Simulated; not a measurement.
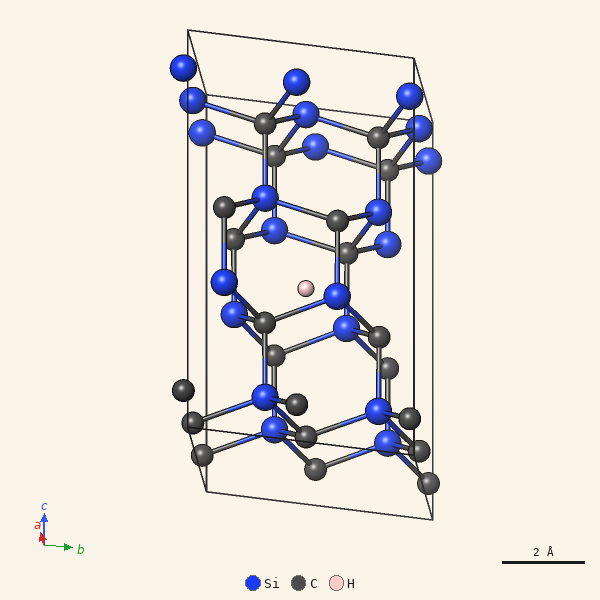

The crystal in a ball-and-stick representation, seen from a general direction. The supercell is drawn as a box. The host is SiC, in a cell of 32 sites, and the cell is neutral.

Spot the defect.

Answer. An interstitial hydrogen atom. It has no bonds drawn to it.

Results below were computed with DFT PBE, scalar-relativistic, plane waves, PAW; the settings were a kinetic-energy cutoff of 420 eV, a 2×2×2 grid in reciprocal space, Gaussian smearing of 0.01 eV, collinear spins.

Is a magnetic moment found?

Answer. Yes, a net moment of 0.5 μB per cell in this solution, though bands are partly filled on the k-mesh, so it needn't be a moment of the defect.

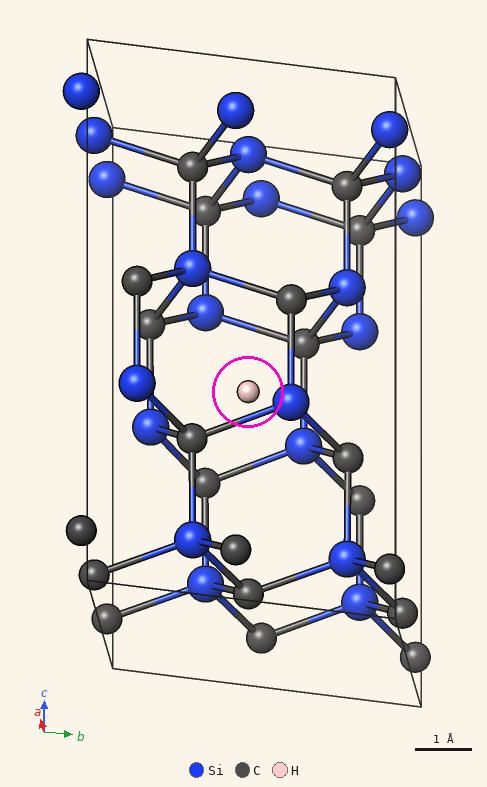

The same cell with a ring at the defect's site.

The atoms were relaxed in the host's cell with DFT PBE, scalar-relativistic, plane waves, PAW.

Cost: the PBE relaxation behind this (33 atoms in its input) took 80 s of wall time on 4 threads of Arm Neoverse V1, with a peak memory of 1.3 GiB. The machine was shared, so the time is rough. The program was a development build.
